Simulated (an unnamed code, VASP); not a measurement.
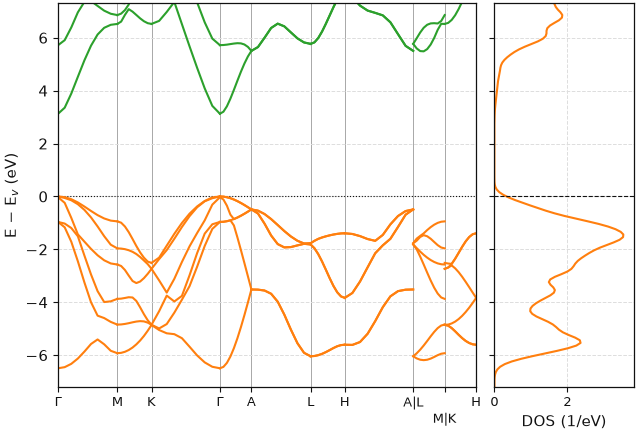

Band structure and density of states. Energies are counted from the top of the valence band. The DOS curve is built from the levels of the k mesh with Gaussians 0.55 eV wide, which also blur the band edges; ripples of that width can come from the mesh.

Which of these calculations gave it?
A. wurtzite GaN, space group P6_3mc (No. 186), 4 atoms in the cell (a = 3.181 Å, c = 5.181 Å (hexagonal axes)); TB-mBJ
B. rutile TiO$_{2}$, space group P4_2/mnm (No. 136), 6 atoms in the cell (a = 4.600 Å, c = 2.959 Å (tetragonal axes)); PBEsol
C. rutile-type MgF$_{2}$, space group P4_2/mnm (No. 136), 6 atoms in the cell (a = 4.624 Å, c = 3.053 Å (tetragonal axes)); TB-mBJ
D. zincblende BAs, space group F-43m (No. 216), 2 atoms in the primitive cell (cubic a = 4.816 Å); HSE06

A. The material is gapped. The gap along this path is 3.13 eV and direct: both edges lie at Γ. Two bands meet at the valence-band top at Γ: it is doubly degenerate (spin aside). The next level lies only 0.03 eV lower. The direct gaps are 7.46 eV at M, 9.04 eV at K and 5.99 eV at A. A hexagonal (primitive) lattice: the path Γ–M–K–Γ–A–L–H–A|L–M|K–H runs through the special points of its Brillouin zone.

Level of theory: TB-mBJ, VASP PAW PBE potentials, release 64 (Ga_d, N), no spin polarisation, no spin-orbit coupling, 12×12×6 k mesh, 520 eV cutoff, Gaussian smearing of 0.02 eV; code VASP 6.6.1.

The PAW data sets were made with another functional. This is a model potential built to give gaps, with no total energy. The cell was derived from a database entry in an earlier step, so it needn't be the measured one.

Wall times: PBEsol band structure in the unnamed code (6 atoms), 8.7 s on 4 threads. They ran on various AMD EPYC and Intel Xeon processors. The hosts were shared, so the times are rough. One program was a development build of the unnamed code.
